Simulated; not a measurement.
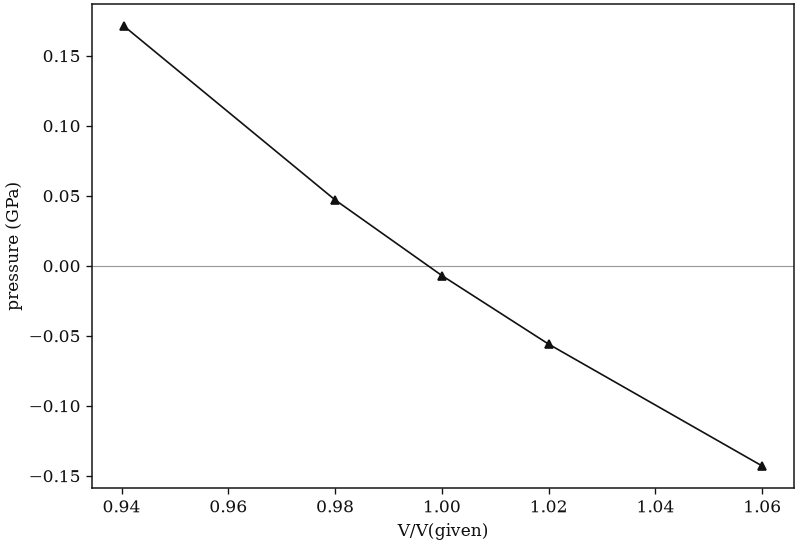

The plot gives the computed pressure against V/V(given).

Calculation: periodic Kohn-Sham DFT of a crystal at fixed atoms, scaled to the stated factor times the given cell; pressure positive in compression, energy less spherical unpolarised free atoms. Level: r2SCAN.

For which of these solids was it computed?
A. Rb, I4/mmm (No. 139), 95.4 Å³/atom
B. AgBr, Fm-3m (No. 225), 24.2 Å³/atom
C. Si, I4_1/amd (No. 141), 14.9 Å³/atom

A, Rb: pressure from −0.143 GPa to 0.171 GPa. The others give: AgBr, pressure from −1.940 GPa to 2.680 GPa; Si, pressure from −2.8 GPa to 9.6 GPa.

For AgBr, limits of the calculation: PAW files made with PBE.

For Rb, limits of the calculation: PAW files made with PBE; no gap: field gradients move with the k mesh; the atomic fractions, and in a volume scan the shape, are frozen while scaling, which makes layered, chain and framework solids too stiff.

For Si, limits of the calculation: the atomic fractions, and in a volume scan the shape, are frozen while scaling, which makes layered, chain and framework solids too stiff.

Time and hardware: 15 timed runs behind this took 8.3 to 81 s of wall time each (median 17 s), on one thread of Arm Neoverse N1 or Intel Xeon Platinum 8259CL (Skylake/Cascade Lake). The hosts were shared, and the program was a development build.
